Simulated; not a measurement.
## Geometry relaxation, with input and output: Al8HO (part 1 of 2)

Al8HO (slab, 10 atoms in the cell), computed with DFT PBEsol, scalar-relativistic, plane waves, PAW, no spin polarisation.

The structure derives from a Materials Project entry. The input holds or restrains some coordinates. It belongs to a series of runs on one base structure; here: OH put at a hollow Al-Al-Al site.

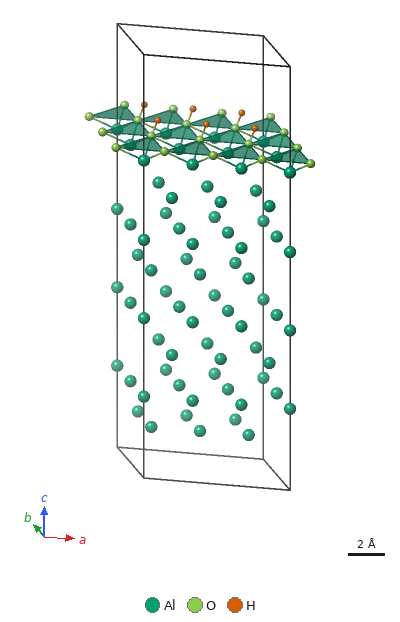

**Figure 1.** The input geometry (polyhedral view of the 3 × 2 repeat of the cell, with the vacuum cut short, seen slightly off an axis; polyhedra are completed across the faces of the cell). An atom can appear more than once, as a periodic image.

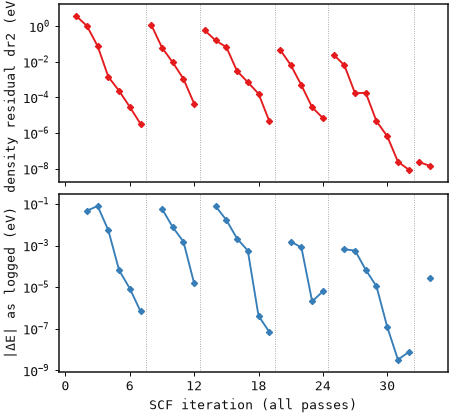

**Figure 2.** Convergence of the self-consistent field: density residual dr2 and size of the energy change against the SCF iteration. The dotted lines part the SCF passes of the relaxation: geometry steps, rejected trials and re-solves on a re-selected basis. The 6 passes take 2 to 8 iterations each, 34 in all.

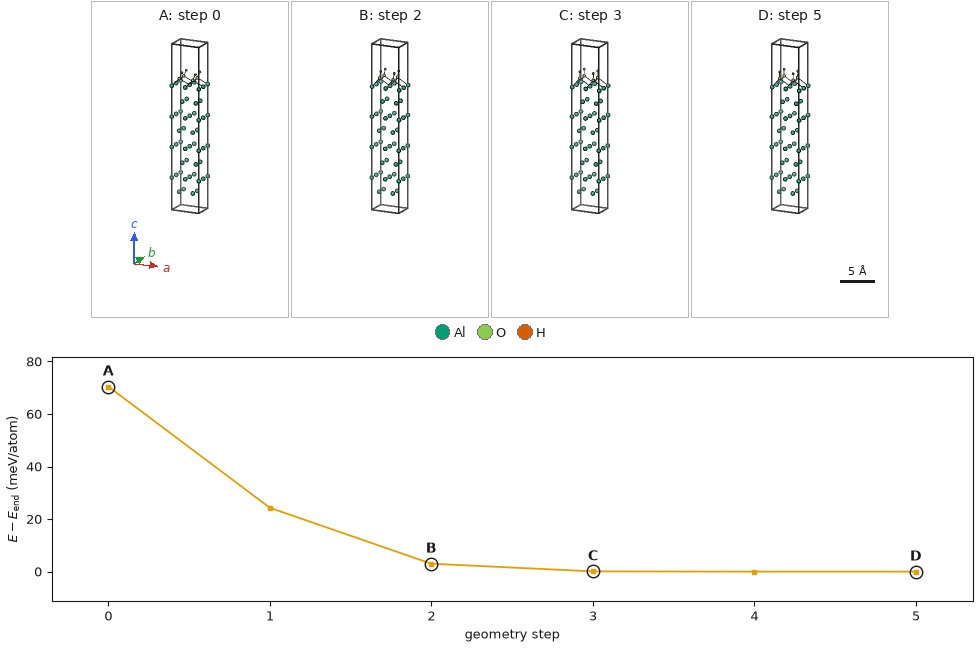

**Figure 3.** Frames of the restrained relaxation (ball-and-stick view of the 2 × 2 repeat of the cell, with the vacuum cut short, seen slightly off an axis) above the curves, on which the letters mark them (the first geometry is step 0 here and step 1 in the log).

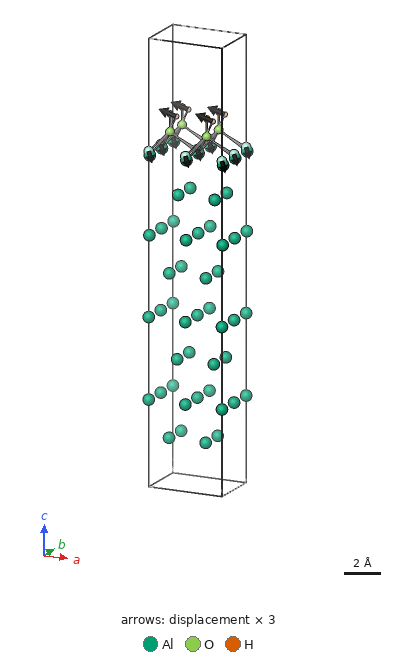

**Figure 4.** Start (faint) and end (solid) with the displacements as black arrows, magnified 3 times (ball-and-stick view of the 2 × 2 repeat of the cell, with the vacuum cut short, seen slightly off an axis). The energy falls by 70.5 meV per atom in 5 geometry steps. Largest force component left free by the constraints: 4.1 eV/Å at the start, 0.014 eV/Å at the end. H10 moves most: 0.36 Å. Largest moves by element: H 0.36 Å, Al 0.24 Å, O 0.07 Å. The cell stays as it was. Among the contacts that change: Al8–O9 1.878 → 2.014 Å, O9–H10 0.967 → 0.998 Å. Among the angles that change: Al8–O9–H10 95.2° → 125.5°, O9–Al8–O9 98.1° → 89.5°, Al8–O9–Al8 98.1° → 89.5°. (Atoms are counted from 1 in the order of the input.)

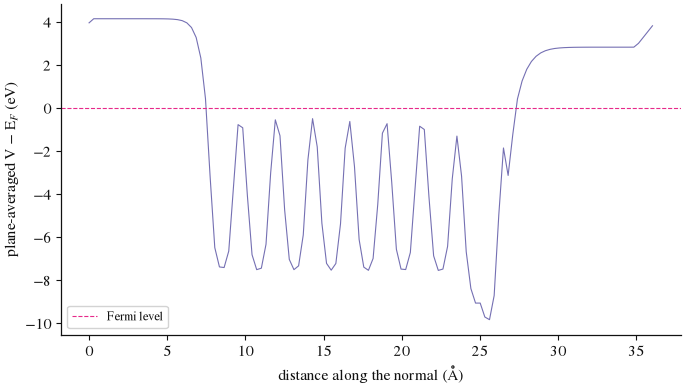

**Figure 5.** Plane average of the electrostatic potential energy of an electron across the cell, from the Fermi level. The vacuum level lies 2.82 eV above the Fermi level on the upper side and 4.14 eV on the lower.

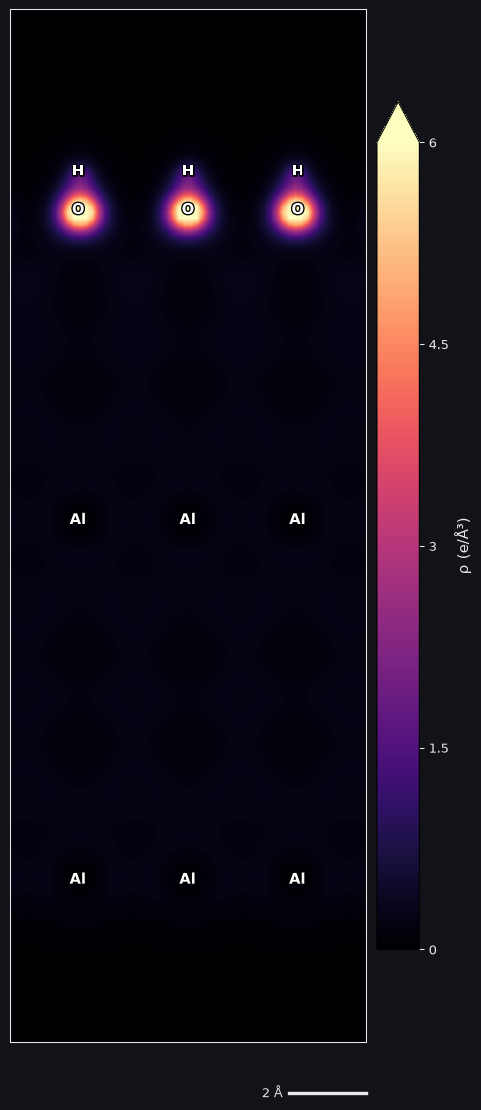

**Figure 6.** Valence electron density on the (100) plane of the calculation cell, a cut from vacuum to vacuum. The section cuts through Al, O and H sites. O–H (1.00 Å): ρ is about 3.5 e/Å³ halfway. The density dies away to nearly zero in the vacuum. In a PAW calculation such maps are meaningful between the atoms, not at the nuclei.

The input that produced these results follows, with the program's output.

The input:
```yaml
crystal:
  lattice:
    - [2.8362844922, 0.0, 0.0]
    - [-1.4181422461, 2.4562944226, 0.0]
    - [0.0, 0.0, 36.1937615421]
  atoms:
    - { symbol: Al, position: [0.3333333333, 0.6666666667, 0.2348471018] }
    - { symbol: Al, position: [0.0, 0.0, 0.2992376836] }
    - { symbol: Al, position: [0.6666666667, 0.3333333333, 0.3636282653] }
    - { symbol: Al, position: [0.0, 0.0, 0.4280188471] }
    - { symbol: Al, position: [0.3333333333, 0.6666666667, 0.4918984047] }
    - { symbol: Al, position: [0.0, 0.0, 0.5565679947] }
    - { symbol: Al, position: [0.6666666667, 0.3333333333, 0.6213095404] }
    - { symbol: Al, position: [0.0, 0.0, 0.6870105253] }
    - { symbol: O, position: [0.3333333333, 0.6666666667, 0.7124292704] }
    - { symbol: H, position: [0.4937907287, 0.7709662922, 0.7367428527] }
basis:
  ecutwfc: 420
kpoints:
  mp_grid: { grid: [12, 12, 1] }
hamiltonian:
  xc: pbesol
scf:
  occupations: { method: gaussian, width: 0.1 }
output:
  forces: true
  eigenvalues: true
  write_density: true
  write_potential: true
  elf: true
  volumetric_format: npy
relax:
  adjacent_minimum: "off"
  f_tol: 0.03
  max_steps: 70
  constraints: [{ sites: [0, 1, 2, 3] }]
efield:
  axis: 3
  dipole_correction: true
  ramp_width: 0.04
```

Command:
```bash
dft run input.yaml --threads 2 --pin off --max-ram 5120MiB --backend cpu --events-out ev --progress --plain --runs-dir out
```

The program's output:
```
Engine: dft, x86_64-unknown-linux-gnu
Pseudopotentials: kind: paw
Pseudopotential: Al, paw, valence charge 3, recommended cutoff 420 eV (normal), Al.paw
Pseudopotential: O, paw, valence charge 6, recommended cutoff 420 eV (normal), O.paw
Pseudopotential: H, paw, valence charge 1, recommended cutoff 420 eV (normal), H.paw
Functional definition: PBEsol
  exchange = pbesol_x
  correlation = pbesol_c
Crystal: 10 atoms, lattice volume = 252.153 Å³
Basis set: ecut = 420 eV, 4957 PW (Γ), exchange–correlation on 40×40×486 points (8 copies of the dense FFT grid, shifted against one another)
Bands: 26, of which v1, the nominal top of the filled ones, is band 16 counted from 1 (15 counted from 0)
Symmetry: 1 space group operations
Space group: P1 (ITA 1), of the structure as read, at distance tolerance 6.3e-5 Å
k-points: 74 of 144 (time reversal used)
Non-local potential: Al, projectors of the file, l = 0: 2, l = 1: 2, l = 2: 1
Non-local potential: O, projectors of the file, l = 0: 2, l = 1: 2, l = 2: 1
Non-local potential: H, projectors of the file, l = 0: 2, l = 1: 1
PAW form: soft (Blöchl's): semilocal exchange-correlation on the pseudo side does not see the compensation charge
PAW frozen core: Al, regenerated for the run's functional, and the local potential with it (the file was generated under x = pbe(κ = 0.804, μ = 0.2195149727645171), c = pbe(β = 0.06672455060314922))
PAW frozen core: O, regenerated for the run's functional, and the local potential with it (the file was generated under x = pbe(κ = 0.804, μ = 0.2195149727645171), c = pbe(β = 0.06672455060314922))
PAW one-centre angular grid: Al, 110 points (default); XC on 64 Gauss nodes
PAW one-centre angular grid: O, 110 points (default); XC on 64 Gauss nodes
PAW one-centre angular grid: H, 110 points (default); XC on 64 Gauss nodes
Initial density: superposition of atomic densities (neutral atoms: chi_scale 0, normalization atom), corrected by the library's trained network
Initial wavefunctions: pseudopotential atomic-orbital guess
Functional: x = pbesol(κ = 0.804, μ = 0.12345679012345678), c = pbesol(β = 0.046)
SCF iter   1: F=—  HF=-4772.322772 eV  |F-HF|=—  |Δ(HF+E_count)|=         —  Δρ=7.29e-3  dr2=3.78e0  ethr=1.77e-3  p=0.086 e·Å  D=6.17e-2 V/Å  ΔV_dip=-2.23 eV  dr2_dipole=6.47e-1  V_vac-E_F(+/−)=1.83/4.07 eV  ⟨swp⟩=10.9  Hψ=14527  notcnv=0  defer=8
efield: sawtooth ramp at fractional position 0.9658 (placed from the atoms, in the widest stretch of the axis that holds none; the zero of the levels goes with the place), width 0.0400; the density the first Hamiltonian is built on has a dipole p = 0.086 e·Å; the dipole correction subtracts the counter field D = 6.17e-2 V/Å, which shifts the + side's vacuum level by -2.23 eV against the − side's; the planar-averaged density in the ramp window peaks in size at 7.7e-6 e/Å³
preconditioner: auto → LDOS  [metal: Δε(μ)=0.045 eV  Ē_g=8.244 eV  σ=0.100 eV  W_gap=0.24  n_scr=22 (ndim 8)  ℏωp=12.6 eV  f_vac=0.393  D(μ)=2.74/eV (n_scr^D=16)  β→1.0]
SCF iter   2: F=—  HF=-4772.275683 eV  |F-HF|=—  |Δ(HF+E_count)|=   4.71e-2  Δρ=6.25e-3  dr2=1.04e0  ethr=1.77e-3  p=-0.005 e·Å  D=-3.37e-3 V/Å  ΔV_dip=0.12 eV  dr2_dipole=5.46e-1  V_vac-E_F(+/−)=4.13/4.01 eV  ⟨swp⟩=2.8  Hψ=4182  notcnv=0  defer=271
SCF iter   3: F=—  HF=-4772.197131 eV  |F-HF|=—  |Δ(HF+E_count)|=   7.86e-2  Δρ=1.66e-3  dr2=7.65e-2  ethr=1.77e-3  p=0.039 e·Å  D=2.81e-2 V/Å  ΔV_dip=-1.02 eV  dr2_dipole=4.06e-2  V_vac-E_F(+/−)=3.12/4.14 eV  ⟨swp⟩=2.5  Hψ=3535  notcnv=0  defer=278
SCF iter   4: F=—  HF=-4772.191812 eV  |F-HF|=—  |Δ(HF+E_count)|=   5.32e-3  Δρ=3.39e-4  dr2=1.43e-3  ethr=2.47e-4  p=0.032 e·Å  D=2.28e-2 V/Å  ΔV_dip=-0.82 eV  dr2_dipole=5.63e-4  V_vac-E_F(+/−)=3.32/4.15 eV  ⟨swp⟩=1.3  Hψ=1765  notcnv=0  defer=289
SCF iter   5: F=—  HF=-4772.191747 eV  |F-HF|=—  |Δ(HF+E_count)|=   6.52e-5  Δρ=1.29e-4  dr2=2.35e-4  ethr=4.61e-6  p=0.031 e·Å  D=2.25e-2 V/Å  ΔV_dip=-0.82 eV  dr2_dipole=1.15e-4  V_vac-E_F(+/−)=3.35/4.16 eV  ⟨swp⟩=2.2  Hψ=3135  notcnv=0  defer=289
SCF iter   6: F=—  HF=-4772.191739 eV  |F-HF|=—  |Δ(HF+E_count)|=   8.60e-6  Δρ=4.63e-5  dr2=2.93e-5  ethr=7.59e-7  p=0.032 e·Å  D=2.27e-2 V/Å  ΔV_dip=-0.82 eV  dr2_dipole=9.44e-6  V_vac-E_F(+/−)=3.34/4.16 eV  ⟨swp⟩=1.1  Hψ=1660  notcnv=0  defer=288
SCF iter   7: F=-4772.191732 eV  HF=-4772.191738 eV  |F-HF|=5.39e-6  |Δ(HF+E_count)|=   6.86e-7  Δρ=1.55e-5  dr2=3.28e-6  ethr=7.26e-8  p=0.032 e·Å  D=2.26e-2 V/Å  ΔV_dip=-0.82 eV  dr2_dipole=2.50e-6  V_vac-E_F(+/−)=3.35/4.16 eV  ⟨swp⟩=26.1  Hψ=21647  notcnv=0
SCF 1 converged in 7 iterations: F = -4772.191732 eV  dr2 = 3.28e-6
  Residual-converged pass: ⟨swp⟩=1.0  Hψ=2222  notcnv=0  max |occ|·‖R‖ = 7.0e-9 eV (tolerance 1.0e-8 eV)  dr2=3.28e-6  dr2_onsite=1.75e-8  max |Δocc| = 2.4e-10
  greatest PAW one-centre occupation: 0.877 electrons in one spin orbital (limit 2), on the O atom at site 8 (counted from 0), in its partial waves of l = 0
relax step   1: F+E_penalty+E_count = -4772.19173249 eV  Δ(F+E_penalty+E_count) = +0.000e0 eV  max|allowed force component| = 4.059e0 eV/Å  Δτ_max = 0.0000 Å  (7 SCF iters, dr2 threshold 2.25e-5 eV, accepted)
Initial density: handed on by an earlier stage of this run
Initial wavefunctions: those handed on with the density
SCF iter   1: F=—  HF=-4772.720739 eV  |F-HF|=—  |Δ(HF+E_count)|=         —  Δρ=8.50e-3  dr2=1.19e0  ethr=3.10e-3  p=0.032 e·Å  D=2.26e-2 V/Å  ΔV_dip=-0.82 eV  dr2_dipole=4.54e-1  V_vac-E_F(+/−)=3.39/4.21 eV  ⟨swp⟩=4.3  Hψ=7101  notcnv=0  defer=169
efield: sawtooth ramp at fractional position 0.9658 (handed on by an earlier solve), width 0.0400; the density the first Hamiltonian is built on has a dipole p = 0.032 e·Å; the dipole correction subtracts the counter field D = 2.26e-2 V/Å, which shifts the + side's vacuum level by -0.82 eV against the − side's; the planar-averaged density in the ramp window peaks in size at 2.2e-6 e/Å³
preconditioner: auto → LDOS  [metal: Δε(μ)=0.002 eV  Ē_g=8.312 eV  σ=0.100 eV  W_gap=0.01  n_scr=22 (ndim 8)  ℏωp=12.6 eV  f_vac=0.383  D(μ)=4.09/eV (n_scr^D=18)  β→1.0]
SCF iter   2: F=—  HF=-4772.662609 eV  |F-HF|=—  |Δ(HF+E_count)|=   5.81e-2  Δρ=2.73e-3  dr2=6.34e-2  ethr=3.10e-3  p=0.032 e·Å  D=2.31e-2 V/Å  ΔV_dip=-0.83 eV  dr2_dipole=1.94e-2  V_vac-E_F(+/−)=3.34/4.17 eV  ⟨swp⟩=2.1  Hψ=3109  notcnv=0  defer=225
SCF iter   3: F=—  HF=-4772.654963 eV  |F-HF|=—  |Δ(HF+E_count)|=   7.65e-3  Δρ=1.36e-3  dr2=9.31e-3  ethr=2.05e-4  p=0.032 e·Å  D=2.32e-2 V/Å  ΔV_dip=-0.84 eV  dr2_dipole=4.54e-5  V_vac-E_F(+/−)=3.32/4.16 eV  ⟨swp⟩=2.0  Hψ=3098  notcnv=0  defer=283
SCF iter   4: F=—  HF=-4772.653437 eV  |F-HF|=—  |Δ(HF+E_count)|=   1.53e-3  Δρ=1.83e-4  dr2=1.11e-3  ethr=3.00e-5  p=0.033 e·Å  D=2.38e-2 V/Å  ΔV_dip=-0.86 eV  dr2_dipole=4.98e-4  V_vac-E_F(+/−)=3.29/4.15 eV  ⟨swp⟩=2.1  Hψ=2801  notcnv=0  defer=283
SCF iter   5: F=-4772.653390 eV  HF=-4772.653422 eV  |F-HF|=3.13e-5  |Δ(HF+E_count)|=   1.51e-5  Δρ=7.70e-5  dr2=4.44e-5  ethr=3.23e-7  p=0.034 e·Å  D=2.43e-2 V/Å  ΔV_dip=-0.88 eV  dr2_dipole=1.56e-5  V_vac-E_F(+/−)=3.27/4.15 eV  ⟨swp⟩=23.8  Hψ=23258  notcnv=0
SCF 2 converged in 5 iterations: F = -4772.653390 eV  dr2 = 4.44e-5
  Residual-converged pass: ⟨swp⟩=1.0  Hψ=2222  notcnv=0  max |occ|·‖R‖ = 7.1e-9 eV (tolerance 1.0e-8 eV)  dr2=4.44e-5  dr2_onsite=6.44e-7  max |Δocc| = 2.6e-10
  greatest PAW one-centre occupation: 0.870 electrons in one spin orbital (limit 2), on the O atom at site 8 (counted from 0), in its partial waves of l = 0
relax step   2: F+E_penalty+E_count = -4772.65339038 eV  Δ(F+E_penalty+E_count) = -4.617e-1 eV  max|allowed force component| = 1.544e0 eV/Å  Δτ_max = 0.1923 Å  (5 SCF iters, dr2 threshold 1.00e-4 eV, accepted)
iter 1 solved again at ethr=1.77e-3 eV; its pass at ethr=3.10e-3 eV (dr2=5.49e-1 eV) is discarded
SCF iter   1: F=—  HF=-4772.963372 eV  |F-HF|=—  |Δ(HF+E_count)|=         —  Δρ=1.44e-2  dr2=5.76e-1  ethr=1.77e-3  p=0.034 e·Å  D=2.43e-2 V/Å  ΔV_dip=-0.88 eV  dr2_dipole=1.67e-1  V_vac-E_F(+/−)=3.30/4.18 eV  ⟨swp⟩=1.0  Hψ=9727  notcnv=0  defer=224
efield: sawtooth ramp at fractional position 0.9658 (handed on by an earlier solve), width 0.0400; the density the first Hamiltonian is built on has a dipole p = 0.034 e·Å; the dipole correction subtracts the counter field D = 2.43e-2 V/Å, which shifts the + side's vacuum level by -0.88 eV against the − side's; the planar-averaged density in the ramp window peaks in size at 1.3e-6 e/Å³
preconditioner: auto → LDOS  [metal: Δε(μ)=0.022 eV  Ē_g=8.217 eV  σ=0.100 eV  W_gap=0.12  n_scr=22 (ndim 8)  ℏωp=12.6 eV  f_vac=0.381  D(μ)=4.34/eV (n_scr^D=20)  β→1.0]
SCF iter   2: F=—  HF=-4772.885915 eV  |F-HF|=—  |Δ(HF+E_count)|=   7.75e-2  Δρ=4.10e-3  dr2=1.58e-1  ethr=1.77e-3  p=0.036 e·Å  D=2.58e-2 V/Å  ΔV_dip=-0.93 eV  dr2_dipole=5.98e-2  V_vac-E_F(+/−)=3.23/4.16 eV  ⟨swp⟩=2.6  Hψ=3226  notcnv=0  defer=224
SCF iter   3: F=—  HF=-4772.869070 eV  |F-HF|=—  |Δ(HF+E_count)|=   1.68e-2  Δρ=1.50e-3  dr2=6.71e-2  ethr=5.09e-4  p=0.056 e·Å  D=4.03e-2 V/Å  ΔV_dip=-1.46 eV  dr2_dipole=5.79e-2  V_vac-E_F(+/−)=2.70/4.16 eV  ⟨swp⟩=2.2  Hψ=3732  notcnv=0  defer=288
SCF iter   4: F=—  HF=-4772.866919 eV  |F-HF|=—  |Δ(HF+E_count)|=   2.15e-3  Δρ=8.78e-4  dr2=3.03e-3  ethr=2.17e-4  p=0.051 e·Å  D=3.64e-2 V/Å  ΔV_dip=-1.32 eV  dr2_dipole=5.66e-4  V_vac-E_F(+/−)=2.83/4.15 eV  ⟨swp⟩=1.1  Hψ=1722  notcnv=0  defer=292
SCF iter   5: F=—  HF=-4772.866348 eV  |F-HF|=—  |Δ(HF+E_count)|=   5.71e-4  Δρ=2.23e-4  dr2=7.19e-4  ethr=9.77e-6  p=0.050 e·Å  D=3.56e-2 V/Å  ΔV_dip=-1.29 eV  dr2_dipole=4.09e-4  V_vac-E_F(+/−)=2.86/4.15 eV  ⟨swp⟩=2.0  Hψ=2418  notcnv=0  defer=292
SCF iter   6: F=—  HF=-4772.866348 eV  |F-HF|=—  |Δ(HF+E_count)|=   4.22e-7  Δρ=1.19e-4  dr2=1.62e-4  ethr=2.32e-6  p=0.050 e·Å  D=3.57e-2 V/Å  ΔV_dip=-1.29 eV  dr2_dipole=9.28e-5  V_vac-E_F(+/−)=2.85/4.14 eV  ⟨swp⟩=1.2  Hψ=1734  notcnv=0  defer=288
SCF iter   7: F=-4772.866345 eV  HF=-4772.866348 eV  |F-HF|=3.04e-6  |Δ(HF+E_count)|=   7.10e-8  Δρ=2.81e-5  dr2=4.78e-6  ethr=3.23e-7  p=0.050 e·Å  D=3.58e-2 V/Å  ΔV_dip=-1.30 eV  dr2_dipole=1.35e-6  V_vac-E_F(+/−)=2.85/4.14 eV  ⟨swp⟩=23.3  Hψ=21212  notcnv=0
SCF 3 converged in 7 iterations: F = -4772.866345 eV  dr2 = 4.78e-6
  Residual-converged pass: ⟨swp⟩=1.0  Hψ=2220  notcnv=0  max |occ|·‖R‖ = 7.1e-9 eV (tolerance 1.0e-8 eV)  dr2=4.78e-6  dr2_onsite=7.93e-8  max |Δocc| = 1.7e-10
  greatest PAW one-centre occupation: 0.867 electrons in one spin orbital (limit 2), on the O atom at site 8 (counted from 0), in its partial waves of l = 0
relax step   3: F+E_penalty+E_count = -4772.86634462 eV  Δ(F+E_penalty+E_count) = -2.130e-1 eV  max|allowed force component| = 4.669e-1 eV/Å  Δτ_max = 0.2000 Å  (7 SCF iters, dr2 threshold 1.00e-4 eV, accepted)
iter 1 solved again at ethr=1.33e-4 eV; its pass at ethr=3.10e-3 eV (dr2=4.11e-2 eV) is discarded
```

Time and hardware: the PBEsol relaxation behind this (10 atoms in its input) took 3.2 min of wall time on 2 threads of Intel Xeon at 2.7 GHz, with a peak memory of 0.77 GiB. The host was shared, so the time is rough. The program was a development build.
